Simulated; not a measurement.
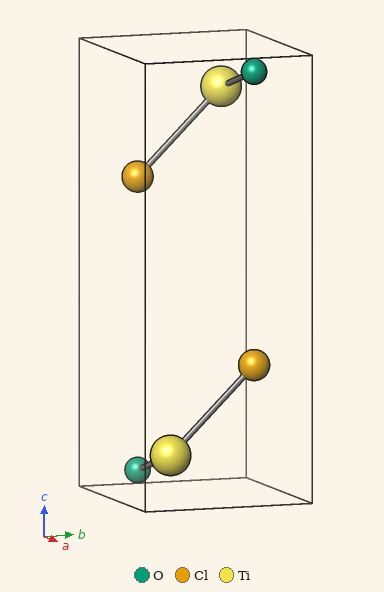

An orthographic ball-and-stick view of the structure, slightly off an axis. The lines enclose the simulation cell; boundary atoms appear with their images.

```cif
data_structure
_symmetry_space_group_name_H-M 'P 1'
_symmetry_Int_Tables_number 1
_cell_length_a 3.8396
_cell_length_b 3.5224
_cell_length_c 8.9756
_cell_angle_alpha 90.000
_cell_angle_beta 90.000
_cell_angle_gamma 90.000
_cell_volume 121.39
loop_
_atom_site_label
_atom_site_type_symbol
_atom_site_fract_x
_atom_site_fract_y
_atom_site_fract_z
_atom_site_occupancy
O1 O 0.75000 0.75000 0.95392 1
O2 O 0.25000 0.25000 0.04608 1
Cl1 Cl 0.25000 0.25000 0.70078 1
Cl2 Cl 0.75000 0.75000 0.29922 1
Ti1 Ti 0.25000 0.75000 0.89281 1
Ti2 Ti 0.75000 0.25000 0.10719 1
```

The calculation used an electronic-structure code, DFT, PAW plane waves, PBE+U, with a cutoff energy of 420 eV, a 6×6×3 sampling of the Brillouin zone, Fermi-Dirac smearing of 0.021 eV, U_eff = 4.59 eV on Ti d, collinear spins.

Which sites are magnetic, and in what arrangement?

Answer. In the lowest state found: ferromagnetic (within this cell). Site moments: 2 Ti +0.7 μB. The net spin moment of the whole cell is 2.0 μB, including what lies between the atoms and on sites without an arrow.

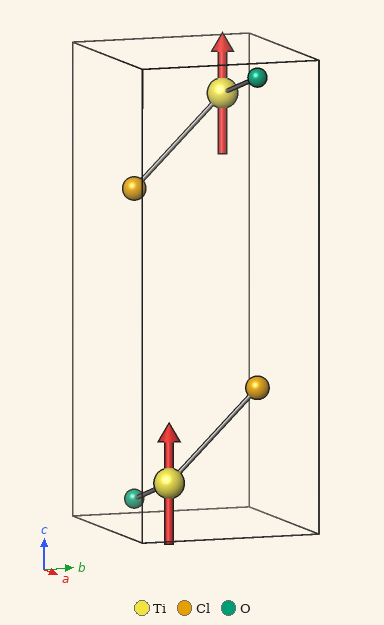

Arrows are the site magnetic moments above 0.25 μB (those induced on non-metal atoms are left out); longer means larger, and red and blue are up and down (without spin-orbit coupling the axis itself is arbitrary).

The cell started as a structure as deposited in the Crystallography Open Database, scaled to 103.2 % of the listed volume. The picture shows the end point of a geometry optimisation with DFT, PAW plane waves, PBE+U.

Run time: the run behind this (6 atoms in its input) took 2.9 min of wall time on 2 threads of Arm Neoverse V2, with a peak memory of 0.6 GiB. Launch command: `dft run input.yaml --threads 2 --pin off --max-ram 4096MiB --backend cpu --events-out ev --progress --plain --runs-dir out`. The host was shared, so the time is rough. The program was a development build.
